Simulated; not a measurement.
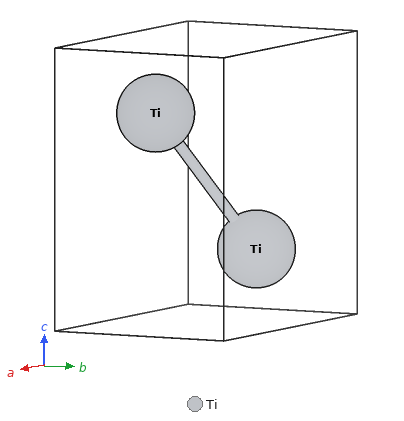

The image is a ball-and-stick drawing of a crystal, viewed from a general direction. The lines enclose the simulation cell; boundary atoms appear with their images.

Here is the input:
```yaml
crystal:
  lattice:
    - [2.9384580613, 0.0, 0.0]
    - [-1.4692290307, 2.3920925693, 0.0]
    - [0.0, 0.0, 4.6506340139]
  atoms:
    - { symbol: Ti, position: [0.3333333333, 0.6666666667, 0.25] }
    - { symbol: Ti, position: [0.6666666667, 0.3333333333, 0.75] }
basis:
  ecutwfc: 420
kpoints:
  mp_grid: { grid: [24, 24, 14] }
hamiltonian:
  xc: pbe
scf:
  occupations: { method: gaussian, width: 0.15 }
output:
  forces: true
  stress: true
  eigenvalues: true
```
Run as:
```sh
dft run input.yaml --threads 1 --pin off --max-ram 2560MiB --backend cpu --events-out ev --progress --plain --runs-dir out
```

The numbers come from an electronic-structure code, DFT PBE, scalar-relativistic, plane waves, PAW, using a basis cut at 420 eV, k-points on a 24×24×14 grid, Gaussian smearing of 0.15 eV, no spin polarisation.

### What does the calculation say: metal or gapped?

No gap: in this calculation bands cross the Fermi level.

### How far is the cell from zero pressure?

The computed pressure is 7.8 GPa (compressed: it would expand). The stress isn't hydrostatic: its largest component is 13.5 GPa in size.

Provenance: a structure as deposited in the Crystallography Open Database. The cell was then strained or its atoms displaced on purpose. It went into a calculation with the program.

At this level of theory the cell isn't at rest (compressed, at 8 GPa), so its distances can differ from those at equilibrium, the more so the softer the solid.

The PBE single point behind this (2 atoms in its input) took 40 s (wall time) on one thread of Arm Neoverse V1, with a peak memory of 0.8 GiB. The host was shared, so the time is rough. The program was a development build.
